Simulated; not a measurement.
TiAl

```xyz
4
Lattice="-3.1565 0.0000 0.0000 0.0000 3.1565 3.1565 0.0000 3.1565 -3.1565" Properties=species:S:1:pos:R:3 pbc="T T T"
Ti    0.0000    3.1565    3.1424
Ti    0.0000    3.1565   -0.0141
Al   -1.5782    4.7347   -1.5532
Al   -1.5782    1.5782   -1.5532
```

Space group P4mm; a cell that goes back to a database of computed crystals (as listed there, or changed since), not necessarily the ambient phase; computed without spin polarisation.

All numbers below come from an electronic-structure code, DFT PBEsol, scalar-relativistic, plane waves, PAW.

In a PAW calculation such maps are meaningful between the atoms, not at the nuclei.

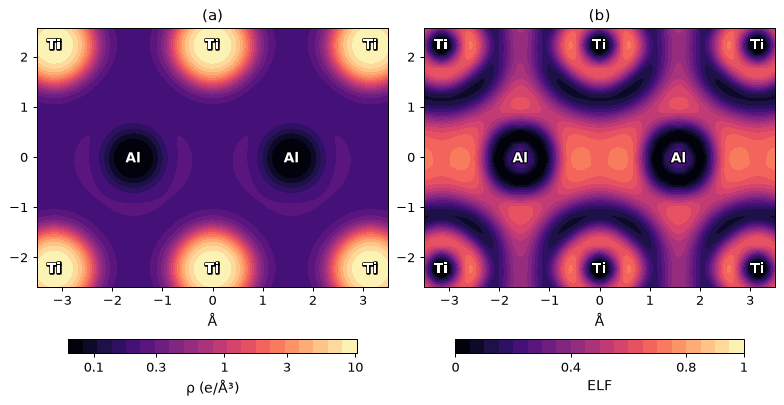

Figure 1. (a) valence pseudo-density; (b) electron localisation function on the (010) plane of the calculation cell.

### Describe what can be read from this map.

The section cuts through Ti and Al sites.
Ti–Al (2.71 Å): ρ at the midpoint is about 0.21 e/Å³; the ELF is about 0.25 at the midpoint: no shared electron pair shows on this line.
Ti–Al (2.76 Å): the density is about 0.2 e/Å³ at the midpoint; the ELF is about 0.25 at the midpoint: no shared electron pair shows on this line.
Between the atoms the lowest density in this plane is 0.18 e/Å³.
The features right at Ti lie inside the PAW spheres, where the map follows smoothed inner orbitals and isn't to be read closely.

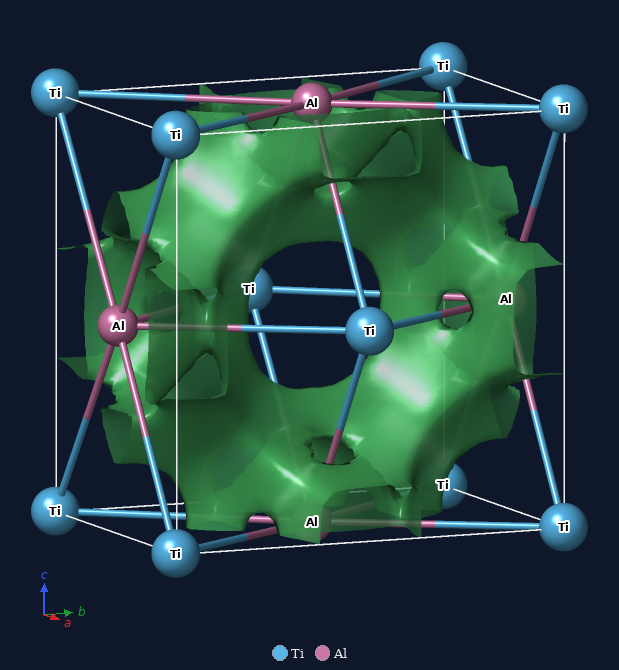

Figure 2. Isosurface of the ELF at 0.55 (green), seen slightly off an axis. Core shells and regions of very low density are left out. Sticks mark near contacts.

### Describe the localisation domains.

The ELF exceeds this value in one network that runs through the whole crystal, counted in one cell of 4 atoms. Regions shared between cells count once.

### Metal or insulator at this level of theory?

It is gapless in this calculation (a metal or semimetal).

Timing: the PBEsol single point behind this (4 atoms in its input) needed 13 s of wall time on 2 threads of AMD EPYC 9R45 (Zen 5), with a peak memory of 1 GiB. Launch command: `dft run input.yaml --threads 2 --pin off --max-ram 5120MiB --backend cpu --events-out ev --progress --plain --runs-dir out`. The host was shared, so the time is rough. The program was a development build.
